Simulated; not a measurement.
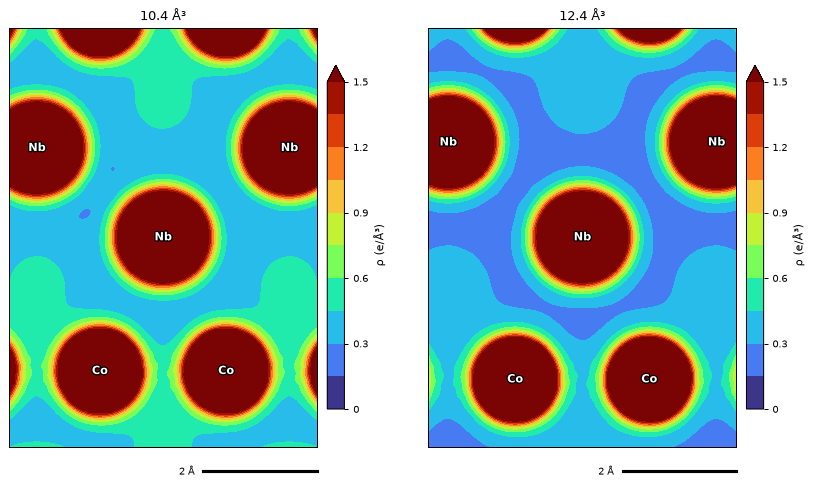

NbCo$_{2}$. The valence electron density of cells scaled evenly to different volumes (given per atom above each panel), on the (11̄0) plane of each (indices in the axes of the cell below), at one length scale and on one colour scale.

Computed without spin polarisation.

Method: DFT PBE, scalar-relativistic, plane waves, PAW.

In a PAW calculation such maps are meaningful between the atoms, not at the nuclei.

The largest cell:

```xyz
6
Lattice="0.0000 3.3412 3.3412 3.3412 0.0000 3.3412 3.3412 3.3412 0.0000" Properties=species:S:1:pos:R:3 pbc="T T T"
Nb    3.3412    3.3412    3.3412
Nb    5.0118    5.0118    5.0118
Co    0.8353    0.8353    0.8353
Co    0.8353    2.5059    2.5059
Co    2.5059    2.5059    0.8353
Co    2.5059    0.8353    2.5059
```

| volume (Å³/atom) | Co–Co contact in the plane (Å) | ρ at its midpoint (e/Å³) | pressure (GPa) | 
| --- | --- | --- | --- |
| 10.36 | 2.223 | 0.516 | 74.1 | 
| 11.14 | 2.278 | ? | ? | 
| 12.43 | 2.363 | 0.398 | 4.9 | 

What values belong in the row with question marks?

Answer. Over the known rows ln ρ falls by 1.85 per Å of Co–Co distance (the line through the two), which gives 0.466 e/Å³ at 2.278 Å; the calculation gives 0.453 e/Å³. For the pressure, a straight line in volume between the neighbouring rows gives 48.0 GPa; the calculation gives 40.7, lower because pressure rises ever faster on compression.

Time and hardware: 3 timed runs behind this (PBE single point; inputs of 6 atoms) took 6.1 to 7.2 s of wall time each, on one thread of Intel Xeon Platinum 8581C (Emerald Rapids). Launch command: `dft run input.yaml --threads 1 --pin off --max-ram 2560MiB --backend cpu --events-out ev --progress --plain --runs-dir out`. The hosts were shared with other jobs. The program was a development build.
